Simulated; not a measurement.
## ZrO2: 6 runs along one coordinate

System: ZrO2 (Cm, 6 atoms in the cell).
Method: DFT r2SCAN, scalar-relativistic, plane waves, PAW, no spin polarisation.

The 6 runs differ only in the geometry, by a shift of atoms along one path in a fixed cell. The shift s is measured from run 4: O3 moves along the Cartesian direction (0.77, 0.00, −0.63). The structure derives from a Materials Project entry.

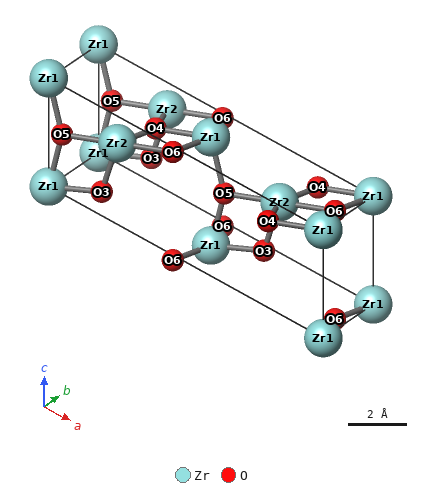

Figure 1. The structure of run 4 (ball-and-stick view of the cell 2 times as large as that of the calculation, set on its symmetry axes, seen slightly off an axis; atoms are numbered from 1 in the order of the input). An atom can appear more than once, as a periodic image.

**Input of run 4**
```yaml
crystal:
  lattice:
    - [-2.0076021864, 2.0076021864, 5.3458867283]
    - [2.0076021864, -2.0076021864, 5.3458867283]
    - [2.0076021864, 2.0076021864, -5.3458867283]
  atoms:
    - { symbol: Zr, position: [0.0, 0.0, 0.0] }
    - { symbol: Zr, position: [0.75, 0.25, 0.5] }
    - { symbol: O, position: [0.8072620482, 0.778317184, -0.0289448642] }
    - { symbol: O, position: [0.20160753, 0.20160753, 0.0] }
    - { symbol: O, position: [0.95160753, 0.45160753, 0.5] }
    - { symbol: O, position: [0.54839247, 0.04839247, 0.5] }
basis:
  ecutwfc: 500
kpoints:
  mp_grid: { grid: [8, 8, 8] }
hamiltonian:
  xc: r2scan
scf:
  occupations: { method: gaussian, width: 0.05 }
output:
  forces: true
  stress: true
  eigenvalues: true
```

Command:
```bash
dft run input.yaml --threads 2 --pin off --max-ram 5120MiB --backend cpu --events-out ev --progress --plain --runs-dir out
```

Lattice vectors (Å) and fractional positions of run 4:
```
  -2.007602    2.007602    5.345887
   2.007602   -2.007602    5.345887
   2.007602    2.007602   -5.345887
Zr  0.000000  0.000000  0.000000
Zr  0.750000  0.250000  0.500000
O   0.807262  0.778317 -0.028945
O   0.201608  0.201608 -0.000000
O   0.951608  0.451608  0.500000
O   0.548392  0.048392  0.500000
```

Run 2 differs from it as follows:
```diff
-    - { symbol: O, position: [0.8072620482, 0.778317184, -0.0289448642] }
+    - { symbol: O, position: [0.8161316264, 0.7582418981, -0.0578897283] }
```

**Results, with one run withheld**

| run | shift s of O3 (Å) | free energy per atom, from the lowest run given (meV) | pressure (GPa) | gap on the mesh (eV) | force along the path (eV/Å) |
| --- | --- | --- | --- | --- | --- |
| 1 | −0.2250 | 179.13 | 7.87 | 4.32 | 6.291 |
| 2 | −0.1500 | ? | ? | ? | ? |
| 3 | −0.0750 | 57.21 | 3.26 | 4.45 | 3.523 |
| 4 | 0.0000 | 21.06 | 1.62 | 4.47 | 2.275 |
| 5 | 0.0750 | 0.00 | 0.48 | 4.48 | 1.105 |
| 6 | 0.3000 | 22.25 | 0.36 | 4.43 | −2.353 |

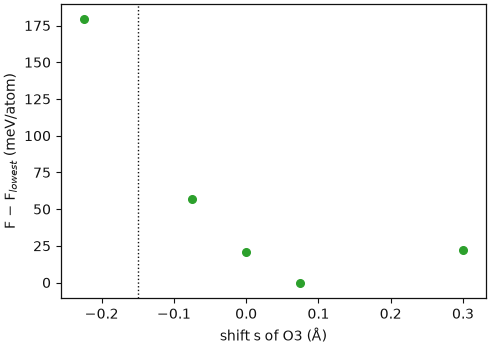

Figure 2. Free energy per atom of the runs given; the dotted line marks run 2.

Estimate the energy of run 2 from the others.

A cubic polynomial in the coordinate, fitted to the 5 runs given, misses them by at most 0.10 meV per atom. With x = s − 0.0150, it reads F = 15.568 − 338.92 x + 1356.1 x² − 297.03 x³ (meV per atom). At run 2 it gives 109.74 meV per atom, and the run itself gives 109.51. The slope of the fit gives a force −dF/ds of 4.864 eV/Å along the path (summed over the atoms that move), and the printed forces give 4.862 eV/Å. The fit has its minimum at s = 0.1456 Å. The gap on the mesh lies between 4.32 eV (run 1) and 4.48 eV (run 5); run 2 has 4.40 eV. These are gaps of this functional on this mesh, which can miss the band edges; they aren't the measured gap.

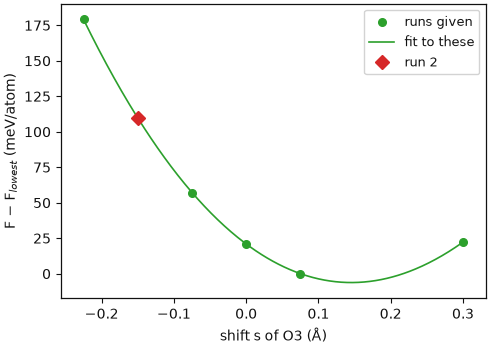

Figure 3. The fit and the withheld run.

**Output, shortened to warnings, some set-up lines, iterations and results (run 2)**
```
Basis set: ecut = 500 eV, 2163 PW (Γ), FFT grids on a1+a3, a2+a3, a3, exchange–correlation on 120×120×180 points (64 copies of the dense FFT grid, shifted against one another)
Symmetry: 2 space group operations
k-points: 150 of 512 (time reversal used)
Initial density: superposition of atomic densities (neutral atoms: chi_scale 0, normalization atom), corrected by the library's trained network
[...]
SCF iter   1: F=—  HF=-10675.375486 eV  |F-HF|=—  |Δ(HF+E_count)|=         —  Δρ=1.31e-2  dr2=1.82e-1  dr2_τ=3.96e-1  ethr=1.77e-3  ⟨swp⟩=5.6  Hψ=17893  notcnv=0
SCF iter   2: F=—  HF=-10675.470620 eV  |F-HF|=—  |Δ(HF+E_count)|=   9.51e-2  Δρ=6.32e-3  dr2=1.42e-2  dr2_τ=7.81e-3  ethr=3.78e-4  ⟨swp⟩=2.0  Hψ=8774  notcnv=0  defer=223
SCF iter   3: F=—  HF=-10675.469789 eV  |F-HF|=—  |Δ(HF+E_count)|=   8.31e-4  Δρ=2.73e-3  dr2=3.66e-3  dr2_τ=4.44e-4  ethr=2.95e-5  ⟨swp⟩=2.2  Hψ=7860  notcnv=0  defer=73
SCF iter   4: F=—  HF=-10675.469686 eV  |F-HF|=—  |Δ(HF+E_count)|=   1.03e-4  Δρ=4.03e-4  dr2=9.24e-5  dr2_τ=1.48e-5  ethr=7.63e-6  ⟨swp⟩=2.0  Hψ=7102  notcnv=0  defer=73
SCF iter   5: F=—  HF=-10675.469719 eV  |F-HF|=—  |Δ(HF+E_count)|=   3.30e-5  Δρ=1.81e-4  dr2=2.54e-5  dr2_τ=3.14e-6  ethr=1.93e-7  ⟨swp⟩=2.0  Hψ=7521  notcnv=0  defer=73
SCF iter   6: F=—  HF=-10675.469716 eV  |F-HF|=—  |Δ(HF+E_count)|=   3.35e-6  Δρ=5.87e-5  dr2=3.06e-6  dr2_τ=2.75e-7  ethr=5.29e-8  ⟨swp⟩=2.0  Hψ=6323  notcnv=0  defer=73
SCF iter   7: F=—  HF=-10675.469716 eV  |F-HF|=—  |Δ(HF+E_count)|=   5.10e-7  Δρ=3.01e-5  dr2=8.32e-7  dr2_τ=5.99e-8  ethr=6.38e-9  ⟨swp⟩=2.0  Hψ=6678  notcnv=0  defer=73
SCF iter   8: F=-10675.469716 eV  HF=-10675.469716 eV  |F-HF|=2.74e-8  |Δ(HF+E_count)|=   6.94e-8  Δρ=7.40e-6  dr2=4.66e-8  dr2_τ=2.29e-9  ethr=2.08e-10  ⟨swp⟩=5.4  Hψ=18871  …
SCF 1 converged in 8 iterations: F = -10675.469716 eV  dr2 = 4.66e-8
SCF converged after 8 iterations
Free energy (F): -10675.469716 eV
Harris-Foulkes:  -10675.469716 eV  (|F-HF|=2.74e-8)
Internal energy: -10675.469716 eV  (E = F + TS)
E sigma→0 (E₀):  -10675.469716 eV
Fermi energy:    8.932796 eV
--- Per-component energies (eV) ---
  E_band       = -367.581614
  E_kinetic    = 1379.897406
  E_local      = -3364.338295  (includes V_loc(G=0)·N_el)
  E_nonlocal   = 339.631257
  E_hartree    = 1191.451760
  E_xc         = -609.939785
  E_vxc        = -852.270687  (∫ρ·V_xc dr)
  E_paw        = -6579.662495  (= ΣΔE_a)
  E_vpaw       = -306.166110  (= ΣTr[D̂ρ^β])
  E_aug_tail   = 0.004180  (compensation charges beyond the density's cutoff)
  E_vtau       = 52.751465  (kinetic-family band-sum trace: ∫τ·v_τ [+ j·A + Jᵃ·Aᵃ] dr)
  E_ewald      = -3032.056497
  E_core_change = -0.457247  (= ΣΔE_core)
  E_smearing   = -0.000000  (= −TS)
  E_closure    = -0.000000  (closes the sum)
  Σ components = -10675.469716   (vs F -10675.469716, Δ=0.00e0)
--- Forces (eV/Å), atoms counted from 1 ---
  atom   1  Zr     0.06505315     0.00000000     1.40853154
  atom   2  Zr    -1.71296968     0.00000000     0.18902683
  atom   3  O      3.79685292     0.00000000    -3.03670526
  atom   4  O     -0.33738878     0.00000000     0.49851117
  atom   5  O     -1.80409214     0.00000000     0.60471394
  atom   6  O     -0.00753711     0.00000000     0.33592693
  max |Σ_I F_I| component: 8.16e-5 eV/Å
--- Stress (GPa, compression-positive) ---
        5.250755       0.000000      -2.007802
        0.000000       0.634240       0.000000
       -2.007802       0.000000      10.177302
  P = ⅓ Tr σ = 5.3541 GPa (53.541 kbar)
```

Time and hardware: 6 timed runs behind this (r2SCAN single point; inputs of 6 atoms) took 15 to 16 s of wall time each (median 16 s), on 2 threads of Intel Xeon 6975P-C (Granite Rapids). The hosts were shared, and the program was a development build.
